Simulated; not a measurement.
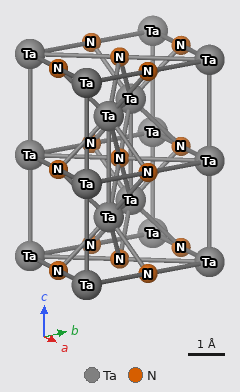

This is the input geometry for a relaxation of crystalline TaN (set up in Cmmm). A ball-and-stick model of the cell of the calculation, repeated 1 × 1 × 2 with one cell outlined, seen slightly off an axis.

Case: uniaxial strain along a of -2.0 %; b, c and atoms relaxed.

Theory: DFT PBEsol, scalar-relativistic, plane waves, PAW.

The input:
```yaml
crystal:
  lattice:
    - [5.100987625, 0.0, 0.0]
    - [-2.5504938125, 4.5302783591, 0.0]
    - [0.0, 0.0, 2.9181053281]
  atoms:
    - { symbol: Ta, position: [0.0, 0.0, 0.0] }
    - { symbol: Ta, position: [0.3333333333, 0.6666666667, 0.5] }
    - { symbol: Ta, position: [0.6666666667, 0.3333333333, 0.5] }
    - { symbol: "N", position: [0.5, 0.0, 0.0] }
    - { symbol: "N", position: [0.5, 0.5, 0.0] }
    - { symbol: "N", position: [0.0, 0.5, 0.0] }
basis:
  ecutwfc: 420
kpoints:
  mp_grid: { grid: [12, 12, 12] }
hamiltonian:
  xc: pbesol
scf:
  occupations: { method: gaussian, width: 0.1 }
output:
  forces: true
  stress: true
  eigenvalues: true
relax:
  adjacent_minimum: "off"
  f_tol: 0.008
  max_steps: 40
  cell: { stress_tol: 0.015, fix: [a, angles] }
```

Run as
```bash
dft run input.yaml --threads 1 --pin off --max-ram 2560MiB --backend cpu --events-out ev --progress --plain --runs-dir out
```

Where does the relaxation end?

Answer. Over 4 accepted moves (6 points after the start) the energy falls by 0.7 meV per atom. The largest force component goes from 0.33 to under 0.0001 eV/Å. The pressure goes from 2.38 to 1.92 GPa. The SCF was repeated twice at an unchanged geometry on a basis and grid sized afresh for the cell, which shifted the energy by 0.1 meV per atom at most. The largest moves relative to the cell, 0.011 Å, are those of Ta2 and Ta3. Ta3 goes along [−1 −2 0]. N stays in place. The volume changes by +0.2 %, with a unchanged at 5.101 Å, b 5.199 → 5.220 Å (+0.4 %), c 2.918 → 2.913 Å (−0.2 %). Some distances before and after: Ta1–Ta2 3.354 → 3.374 Å, Ta2–Ta3 2.964 → 2.980 Å, Ta1–N6 2.599 → 2.610 Å, Ta2–Ta3 (another image) 3.020 → 3.011 Å. Within 0.06 Å the space group is Cmmm at the start and Cmmm at the end; at a tighter tolerance it can be lower. The run took 8.6 min on 1 thread of Arm Neoverse V1 (shared host), peak memory 1 GiB.

Step by step:

```csv
step,"E − E(0), meV/atom","largest force component, eV/Å","pressure, GPa","volume, Å³/atom",note
0,0.00,0.3282,2.38,11.239,
1,-0.39,0.1015,1.70,11.281,
2,-0.65,0.0013,1.89,11.265,
3,-0.66,0.0003,1.93,11.264,
4,-0.73,0.0003,1.94,11.264,"same geometry, new basis"
5,-0.73,0.0000,1.92,11.264,
6,-0.73,0.0000,1.92,11.264,"same geometry, new basis"
```
